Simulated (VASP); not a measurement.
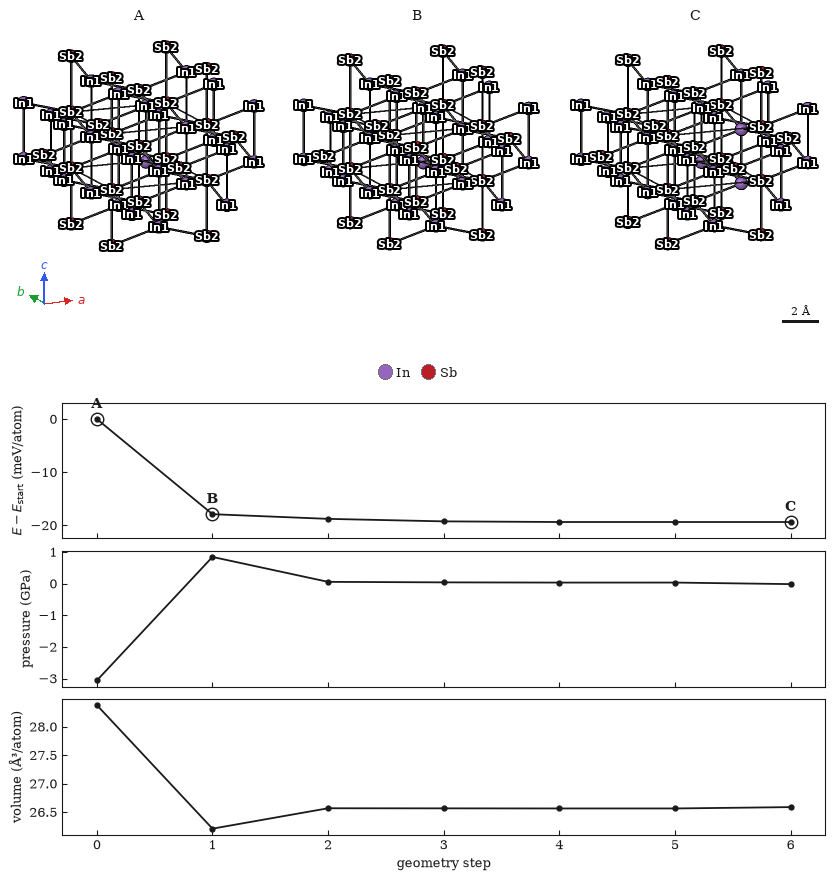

Frames of a relaxation of solid InSb (set up in I-4m2), marked on the history of the run. A ball-and-stick model of the conventional cell (2 times the calculation's cell), seen slightly off an axis. Lengths and directions refer to the drawn axes.

The run lets cell and atoms move.

All numbers below come from VASP 6.6.1, Kohn-Sham DFT of a periodic cell, PBEsol, VASP PAW PBE potentials, recommended.

Input file:
```
SYSTEM = InSb
ALGO = Normal
EDIFF = 1E-7
EDIFFG = -0.005
ENCUT = 300
GGA = PS
IBRION = 2
ISIF = 3
ISMEAR = 0
LASPH = .TRUE.
LCHARG = .FALSE.
LREAL = .FALSE.
LWAVE = .FALSE.
NELM = 80
NSW = 90
PREC = Accurate
SIGMA = 0.1
```

Command:
```bash
cat potpaw_PBE.64/In_d/POTCAR potpaw_PBE.64/Sb/POTCAR > POTCAR
mpirun -np 1 vasp_std > vasp.out
```

Q: What happens along the run?

A: After 6 geometry steps the energy has fallen by 19.4 meV per atom. All forces vanish by symmetry, so only the cell relaxes. Pressure: −3.06 GPa at the start and −0.02 GPa at the end. No atom moves by more than 0.005 Å relative to the cell. Cell: a = b 5.889 → 5.798 Å (−1.6 %), c 3.273 → 3.164 Å (−3.3 %). Volume −6.3 %. Near-neighbour distances that change, for instance: Sb2–Sb2 3.273 → 3.164 Å, In1–In1 3.273 → 3.164 Å, In1–Sb2 3.056 → 3.005 Å. The space group stays I-4m2 (No. 119). From step 0 to 1: volume −7.6 %, energy −17.9 meV per atom. From step 1 to 6: volume +1.4 %, energy −1.5 meV per atom.

```
step  E − E(0), meV/atom  pressure, GPa  volume, Å³/atom
   0                0.00          -3.06           28.380
   1              -17.90           0.84           26.209
   2              -18.78           0.06           26.568
   3              -19.26           0.04           26.566
   4              -19.38           0.03           26.564
   5              -19.38           0.03           26.564
   6              -19.38          -0.02           26.588
```

Timing: the PBEsol cell relaxation behind this (2 atoms in its input) needed 2.6 min of wall time on one MPI rank of Intel Xeon 6975P-C (Granite Rapids). The host was shared with other jobs.
